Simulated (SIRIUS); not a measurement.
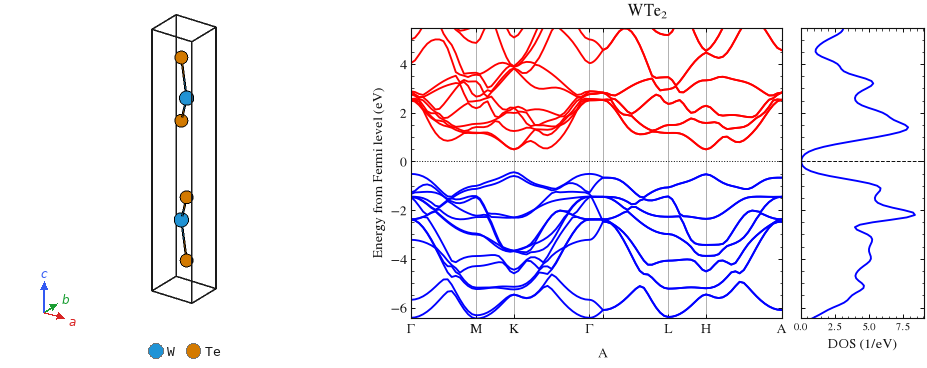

Band structure and density of states, beside the structure. Energies are counted from the Fermi level. The path runs straight from each named point to the next. The DOS curve is built from the levels of the k mesh with Gaussians 0.55 eV wide, which also blur the band edges; ripples of that width can come from the mesh.

Calculation on WTe₂, space group P6_3/mmc, 6 atoms in the cell; a = 3.562 Å, c = 14.847 Å (hexagonal axes).

Method: LDA, all-electron FP-LAPW, no spin polarisation, no spin-orbit coupling, 9×9×2 k mesh (SIRIUS 7.12.0).

Question: Metal, semiconductor or insulator, and what is the gap?

Answer: A semiconductor. The gap along this path is 0.94 eV and direct: both edges lie at K. At Γ the top valence band lies only 0.07 eV lower.

Question: What are the direct gaps at K, M and H?

Answer: The direct gaps are 0.94 eV at K, 2.16 eV at M and 1.02 eV at H.

Question: How much do the top valence band and the lowest conduction band disperse along the path?

Answer: The top valence band spans 1.0 eV and the lowest conduction band 2.0 eV.

Spin-orbit coupling is left out, which matters for W and Te. LDA, GGA and most meta-GGA functionals understate gaps. The usual form of WTe2 is orthorhombic (Td).

Timing: the LDA band structure behind this (6 atoms in its input) took 16 min of wall time on one thread of Arm Neoverse V2. The host was shared with other jobs.
